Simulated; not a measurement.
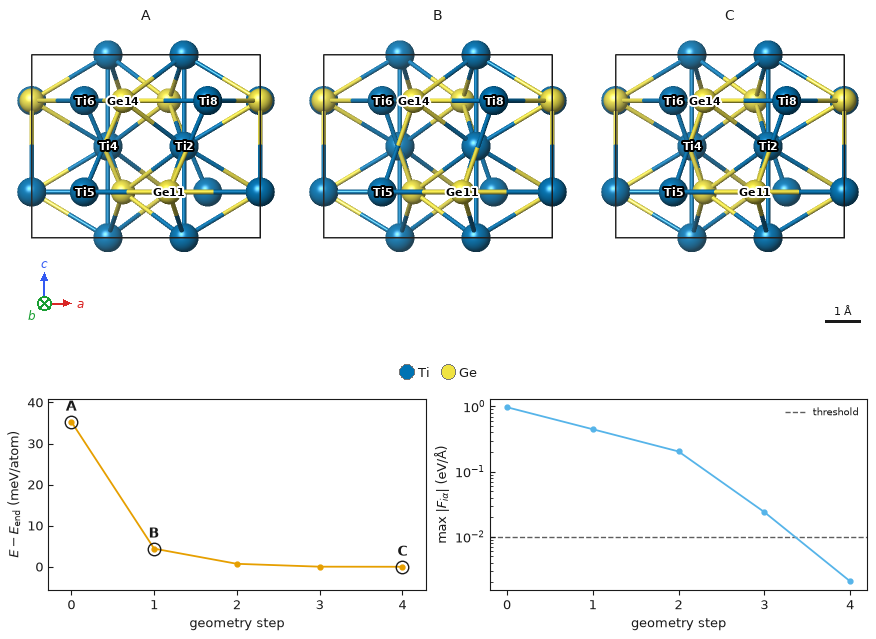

Frames of a relaxation of solid Ti$_{5}$Ge$_{3}$ (set up in P6_3/mcm), marked on the history of the run. The picture is a ball-and-stick view of the cell of the calculation, seen along the b axis.

Case: the database's cell, atoms relaxed.

These are results of DFT PBEsol, scalar-relativistic, plane waves, PAW, not measurements.

Input file:
```yaml
crystal:
  lattice:
    - [7.537, 0.0, 0.0]
    - [-3.7685, 6.5272334683, 0.0]
    - [0.0, 0.0, 5.223]
  atoms:
    - { symbol: Ti, position: [0.3333333333, 0.6666666667, 0.0] }
    - { symbol: Ti, position: [0.6666666667, 0.3333333333, 0.5] }
    - { symbol: Ti, position: [0.6666666667, 0.3333333333, 0.0] }
    - { symbol: Ti, position: [0.3333333333, 0.6666666667, 0.5] }
    - { symbol: Ti, position: [0.23, 0.0, 0.25] }
    - { symbol: Ti, position: [0.23, 0.23, 0.75] }
    - { symbol: Ti, position: [0.0, 0.23, 0.25] }
    - { symbol: Ti, position: [0.77, 0.0, 0.75] }
    - { symbol: Ti, position: [0.77, 0.77, 0.25] }
    - { symbol: Ti, position: [0.0, 0.77, 0.75] }
    - { symbol: Ge, position: [0.6, 0.0, 0.25] }
    - { symbol: Ge, position: [0.6, 0.6, 0.75] }
    - { symbol: Ge, position: [0.0, 0.6, 0.25] }
    - { symbol: Ge, position: [0.4, 0.0, 0.75] }
    - { symbol: Ge, position: [0.4, 0.4, 0.25] }
    - { symbol: Ge, position: [0.0, 0.4, 0.75] }
basis:
  ecutwfc: 420
kpoints:
  mp_grid: { grid: [6, 6, 8] }
hamiltonian:
  xc: pbesol
scf:
  occupations: { method: gaussian, width: 0.1 }
output:
  forces: true
  stress: true
  eigenvalues: true
relax:
  adjacent_minimum: "off"
  f_tol: 0.01
  max_steps: 40
```

Command:
```bash
dft run input.yaml --threads 4 --pin off --max-ram 10240MiB --backend cpu --events-out ev --progress --plain --runs-dir out
```

Describe the path.

Answer. The largest moves, 0.17 Å, are those of Ti5, Ti6, Ti7, Ti8, Ti9 and Ti10. Ti9 goes along [−1 −1 0]. Largest moves by element: Ti 0.17 Å, Ge 0.08 Å. The lattice vectors keep their values. Near-neighbour distances that change, for instance: Ti5–Ti7 3.003 → 3.288 Å, Ti1–Ti10 3.253 → 3.152 Å, Ti10–Ge13 2.909 → 2.809 Å, Ti5–Ti10 3.134 → 3.229 Å. Bond angles that change, for instance: Ge13–Ti5–Ge15 170.1° → 160.7°, Ge14–Ti5–Ge14 127.7° → 136.7°, Ge11–Ti5–Ge13 94.9° → 99.6°. The space group stays P6_3/mcm (No. 193). Over 4 geometry steps the energy falls by 35.3 meV per atom. The largest force component goes from 0.97 to 0.0021 eV/Å. From step 0 to 1: Ti atoms move most (0.19 Å), energy −30.9 meV per atom. From step 1 to 4: Ti and Ge atoms move most (0.03 Å), energy −4.4 meV per atom.

Run time: the PBEsol relaxation behind this (16 atoms in its input) took 82 s on 4 threads of Intel Xeon at 2.7 GHz, with a peak memory of 1.6 GiB. The host was shared with other jobs. The program was a development build.
